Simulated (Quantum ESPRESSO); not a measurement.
System: BiClO (space group P4/nmm).

Computed with Quantum ESPRESSO 7.5: plane-wave DFT, no spin polarisation; energies at scaled volumes of the given cell, shape and fractions fixed, counted from the fit's minimum, third-order Birch-Murnaghan fit. All runs: no spin polarisation.

- occupations: Fermi–Dirac
- smearing width: 0.05 eV
- wave cutoff: 1143 eV
- density cutoff: 4572 eV

Settings that differ: PBEsol: k mesh 7×7×4, potentials PseudoDojo-0.4.1-SR-PBEsol-standard; LDA: k mesh 6×6×3, potentials PseudoDojo-0.4.1-SR-LDA-standard.

Describe the result: the energy against volume, with one curve for each functional. The cases: PBEsol; LDA.

The fitted equilibrium volumes, smallest first, are LDA 18.002, PBEsol 18.539 Å³/atom. The fitted bulk moduli, smallest first, are PBEsol 100.4, LDA 109.1 GPa.

PBEsol:
```tsv
volume (Å³/atom)	energy (meV/atom)
17.38	25.47
17.75	11.34
18.12	3.07
18.49	0.04
18.86	1.70
19.23	7.57
19.60	17.21
```

LDA:
```tsv
volume (Å³/atom)	energy (meV/atom)
17.38	7.76
17.75	1.22
18.12	0.27
18.49	4.31
18.86	12.82
19.23	25.31
19.60	41.36
```

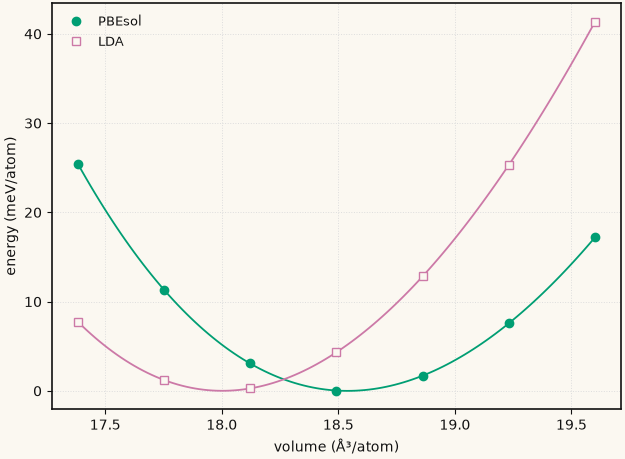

Limits of the calculation: spin-orbit coupling left out, heavy elements; the atomic fractions, and in a volume scan the shape, are frozen while scaling, which makes layered, chain and framework solids too stiff.

Wall-clock times with 6 atoms in the input: LDA single point (7 runs), 79 s to 1.7 min each; PBEsol single point (7 runs), 85 s to 1.7 min each; LDA equation of state, 11 min; PBEsol equation of state, 11 min. They ran on 2 MPI ranks of AMD EPYC 7R43 (Zen 3) or Arm Neoverse V2. The times give a sense of scale, and aren't a controlled comparison. The hosts were shared with other jobs.
